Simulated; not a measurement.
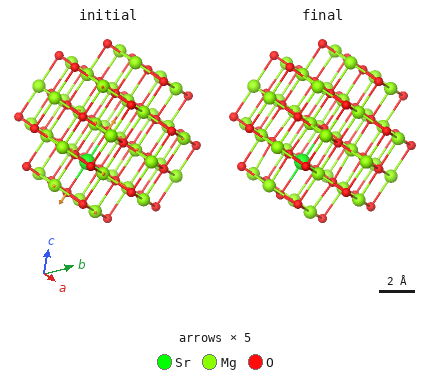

The structure of a defect cell of composition SrMg26O27 before (left) and after (right) a relaxation, at one scale. The orange arrows give the displacements, 5 times their true length.

A ball-and-stick model of the atoms within 5.8 Å of the atom that moves most (axes of the cell of the calculation (origin shifted)), seen slightly off an axis.

Method: DFT PBE, scalar-relativistic, plane waves, PAW. Settings: plane-wave cutoff 420 eV; k-point mesh 2 × 2 × 2; occupations gaussian; smearing width 0.02 eV; no spin polarisation; atoms relaxed in a fixed cell; force threshold 0.03 eV/Å; at most 40 steps.

**Summarise the run.**

After 4 geometry steps the energy has fallen by 2.106 eV per cell of the calculation. Largest force component: 4.1 eV/Å at the start, 0.0028 eV/Å at the end. The largest moves, 0.17 Å, are those of O atoms. By element the largest moves are O 0.17 Å, Mg 0.04 Å. Sr stays in place. The lattice vectors keep their values. Among the contacts that change: O–Sr 2.127 → 2.297 Å, Mg–O 2.127 → 1.981 Å, Mg–Sr 3.008 → 3.053 Å, Mg–O 2.127 → 2.163 Å. Bond angles that change, for instance: O–Mg–O 90.0° → 97.3°, Mg–O–Mg 180.0° → 172.7°, O–Mg–O 90.0° → 85.5°.

Time and hardware: the PBE relaxation behind this (54 atoms in its input) took 29 s (wall time) on 8 threads of Arm Neoverse V2, with a peak memory of 2 GiB. Launch command: `dft run input.yaml --threads 8 --pin off --max-ram 16384MiB --backend cpu --events-out ev --progress --plain --runs-dir out`. The host was shared with other jobs. The program was a development build.
